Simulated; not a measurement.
## A series of single points on BeCo

System: BeCo (P4mm, 2 atoms in the cell).
Method: DFT PBEsol, scalar-relativistic, plane waves, PAW, spin-polarised.

The 8 runs differ only in the geometry, by a shift of atoms along one path in a fixed cell. The shift s is measured from run 5: Be1 moves along the Cartesian direction (0.00, 1.00, 0.00). The structure derives from an entry of the Crystallography Open Database.

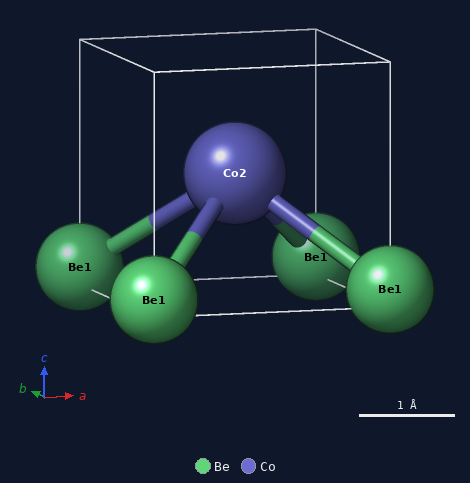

Figure 1. The structure of run 5 (ball-and-stick view of the cell of the calculation, set on other vectors, seen slightly off an axis; atoms are numbered from 1 in the order of the input). An atom can appear more than once, as a periodic image.

**Input of run 5**
```yaml
crystal:
  lattice:
    - [2.606, 0.0, 0.0]
    - [0.0, 2.606, 0.0]
    - [0.0, 0.0, 2.606]
  atoms:
    - { symbol: Be, position: [0.0, 0.0719493477, 0.0] }
    - { symbol: Co, position: [0.5, 0.5, 0.5], spin: 0.49 }
basis:
  ecutwfc: 420
kpoints:
  mp_grid: { grid: [18, 18, 18] }
hamiltonian:
  xc: pbesol
scf:
  occupations: { method: gaussian, width: 0.15 }
output:
  forces: true
  stress: true
  eigenvalues: true
  populations: true
magnetization:
  spin_polarized: true
```

Command:
```bash
dft run input.yaml --threads 1 --pin off --max-ram 2560MiB --backend cpu --events-out ev --progress --plain --runs-dir out
```

Run 4 differs from it as follows:
```diff
-    - { symbol: Be, position: [0.0, 0.0719493477, 0.0] }
+    - { symbol: Be, position: [0.0, 0.0479662318, 0.0] }
```

**Results, with one run withheld**

```csv
run,shift s of Be1 (Å),"free energy per atom, from the lowest run given (meV)",pressure (GPa),force along the path (eV/Å)
1,−0.6875,425.40,8.99,3.216
2,−0.4375,106.29,−4.14,1.790
3,−0.1250,0.00,−8.66,−0.459
4,−0.0625,?,?,?
5,0.0000,57.04,−6.23,−1.359
6,0.1250,168.67,−1.52,−2.198
7,0.1875,243.38,1.59,−2.578
8,0.2500,329.39,5.12,−2.920
```

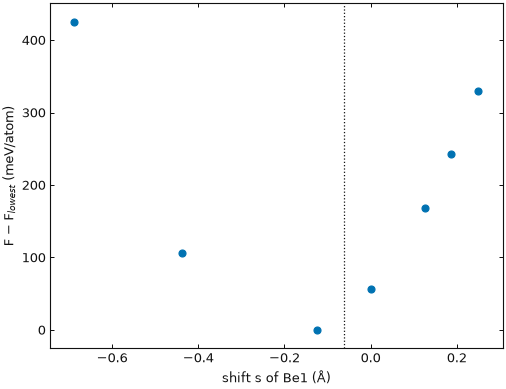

Figure 2. Free energy per atom of the runs given; the dotted line marks run 4.

What should run 4 give?

A cubic polynomial in the coordinate, fitted to the 7 runs given, misses them by at most 2.78 meV per atom. With x = s + 0.0982, it reads F = 9.7854 + 308.43 x + 1750.5 x² + 49.277 x³ (meV per atom). At run 4 it gives 23.03 meV per atom, and the run itself gives 21.48. The slope of the fit gives a force −dF/ds of −0.867 eV/Å along the path (summed over the atoms that move), and the printed forces give −0.914 eV/Å. The fit has its minimum at s = −0.1866 Å. The fit misses that run by 1.55 meV per atom.

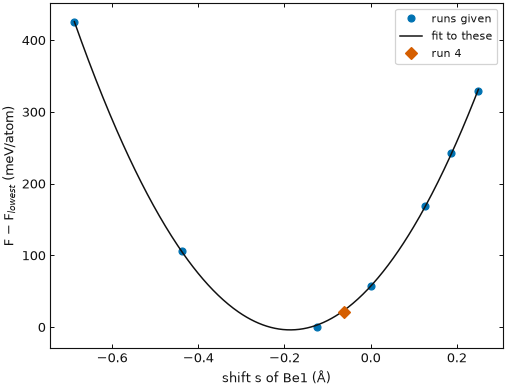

Figure 3. The fit and the withheld run.

**Output, shortened to warnings, some set-up lines, iterations and results (run 4)**
```
Basis set: ecut = 420 eV, 341 PW (Γ), exchange–correlation on 36×36×36 points (8 copies of the dense FFT grid, shifted against one another)
Symmetry: 8 space group operations
k-points: 550 of 5832 (time reversal used)
Initial density: superposition of atomic densities (chi_scale 0.1, normalization cell)
[...]
SCF iter   1: F=—  HF=-5184.172546 eV  |F-HF|=—  |Δ(HF+E_count)|=         —  Δρ=1.13e-1 (↑7.67e-2 ↓1.13e-1)  dr2=4.12e0  dr2_m=6.70e-2  M=0.584 μB ∫|m|=0.638 μB  β_m=0.30  …
SCF iter   2: F=—  HF=-5182.725766 eV  |F-HF|=—  |Δ(HF+E_count)|=    1.45e0  Δρ=2.36e-2 (↑1.90e-2 ↓2.36e-2)  dr2=9.68e-2  dr2_m=4.58e-2  M=0.584 μB ∫|m|=0.650 μB  β_m=0.32  …
SCF iter   3: F=—  HF=-5183.062919 eV  |F-HF|=—  |Δ(HF+E_count)|=   3.37e-1  Δρ=2.17e-2 (↑2.17e-2 ↓7.77e-3)  dr2=5.60e-2  dr2_m=9.68e-3  M=0.551 μB ∫|m|=0.621 μB  β_m=0.48  …
SCF iter   4: F=—  HF=-5183.619803 eV  |F-HF|=—  |Δ(HF+E_count)|=   5.57e-1  Δρ=2.06e-2 (↑1.57e-2 ↓2.06e-2)  dr2=1.54e-1  dr2_m=1.30e-3  M=0.487 μB ∫|m|=0.558 μB  β_m=0.74  …
SCF iter   5: F=—  HF=-5183.890109 eV  |F-HF|=—  |Δ(HF+E_count)|=   2.70e-1  Δρ=9.57e-3 (↑4.89e-3 ↓9.57e-3)  dr2=2.88e-2  dr2_m=1.01e-3  M=0.424 μB ∫|m|=0.492 μB  β_m=0.84  …
SCF iter   6: F=—  HF=-5183.914669 eV  |F-HF|=—  |Δ(HF+E_count)|=   2.46e-2  Δρ=3.89e-3 (↑5.57e-4 ↓3.89e-3)  dr2=2.27e-3  dr2_m=5.86e-4  M=0.398 μB ∫|m|=0.464 μB  β_m=0.91  …
SCF iter   7: F=—  HF=-5183.916041 eV  |F-HF|=—  |Δ(HF+E_count)|=   1.37e-3  Δρ=8.68e-4 (↑7.42e-4 ↓8.68e-4)  dr2=2.63e-6  dr2_m=1.04e-4  M=0.387 μB ∫|m|=0.450 μB  β_m=0.96  …
SCF iter   8: F=—  HF=-5183.916044 eV  |F-HF|=—  |Δ(HF+E_count)|=   2.43e-6  Δρ=2.77e-4 (↑2.77e-4 ↓1.93e-4)  dr2=2.79e-5  dr2_m=4.06e-7  M=0.385 μB ∫|m|=0.447 μB  β_m=0.86  …
SCF iter   9: F=—  HF=-5183.916038 eV  |F-HF|=—  |Δ(HF+E_count)|=   6.26e-6  Δρ=7.75e-5 (↑5.50e-5 ↓7.75e-5)  dr2=2.28e-6  dr2_m=4.30e-8  M=0.385 μB ∫|m|=0.447 μB  β_m=0.93  …
SCF iter  10: F=—  HF=-5183.916038 eV  |F-HF|=—  |Δ(HF+E_count)|=   6.32e-7  Δρ=1.26e-5 (↑1.26e-5 ↓9.86e-6)  dr2=7.10e-8  dr2_m=8.18e-10  M=0.386 μB ∫|m|=0.447 μB  β_m=0.96  …
SCF iter  11: F=-5183.916038 eV  HF=-5183.916038 eV  |F-HF|=1.99e-8  |Δ(HF+E_count)|=   1.52e-8  Δρ=7.12e-6 (↑6.52e-6 ↓7.12e-6)  dr2=2.32e-8  dr2_m=8.71e-11  M=0.386 μB …
SCF 1 converged in 11 iterations: F = -5183.916038 eV  dr2 = 2.32e-8
SCF converged after 11 iterations
Magnetization: 0.3855 μB (9.6928 up, 9.3072 down)
Absolute magnetization: 0.4475 μB (∫|ρ↑−ρ↓|, with the PAW one-centre terms)
Spin contamination: 0.0028 ħ² per cell (⟨S²⟩ above its minimum at these occupations)
Per-site moments (μB) at R_I (Å): [(-0.017351914275843202, 0.9021689037586682), (0.4049444227047283, 0.9021689037586682)]
Free energy (F): -5183.916038 eV
Harris-Foulkes:  -5183.916038 eV  (|F-HF|=1.99e-8)
Internal energy: -5183.894942 eV  (E = F + TS)
E sigma→0 (E₀):  -5183.905490 eV
Entropy (-TS):   -0.021096 eV (-10.548 meV/atom)
Fermi energy:    14.296258 eV
--- Per-component energies (eV) ---
  E_band       = -288.329594
  E_kinetic    = 477.865838
  E_local      = -3404.045036  (includes V_loc(G=0)·N_el)
  E_nonlocal   = 460.496104
  E_hartree    = 1447.061483
  E_xc         = -178.354228
  E_vxc        = -226.621626  (∫ρ·V_xc dr)
  E_paw        = -1540.574337  (= ΣΔE_a)
  E_vpaw       = -490.159565  (= ΣTr[D̂ρ^β])
  E_aug_tail   = 0.000062  (compensation charges beyond the density's cutoff)
  E_ewald      = -2446.542780
  E_core_change = 0.197951  (= ΣΔE_core)
  E_smearing   = -0.021096  (= −TS)
  E_closure    = -0.000000  (closes the sum)
  Σ components = -5183.916038   (vs F -5183.916038, Δ=0.00e0)
--- Forces (eV/Å), atoms counted from 1 ---
  atom   1  Be     0.00000000    -0.91420480     0.00000000
  atom   2  Co    -0.00000000     0.91418357     0.00000000
  max |Σ_I F_I| component: 2.12e-5 eV/Å
--- Stress (GPa, compression-positive) ---
       -7.264827       0.000000       0.000000
        0.000000      -8.699711       0.000000
        0.000000       0.000000      -7.264827
  P = ⅓ Tr σ = -7.7431 GPa (-77.431 kbar)
--- Löwdin populations: 2 sites ---
  site symbol       q [e]    m [muB]
     0     Be      1.0257    -0.0046
     1     Co     17.2268     0.4134
  spilling = 0.039343 (of n_electrons = 19.000000)
```

Run times: 8 timed runs behind this (PBEsol single point; inputs of 2 atoms) needed 54 to 60 s of wall time each (median 56 s), on one thread of Arm Neoverse V1. The hosts were shared with other jobs. The program was a development build.
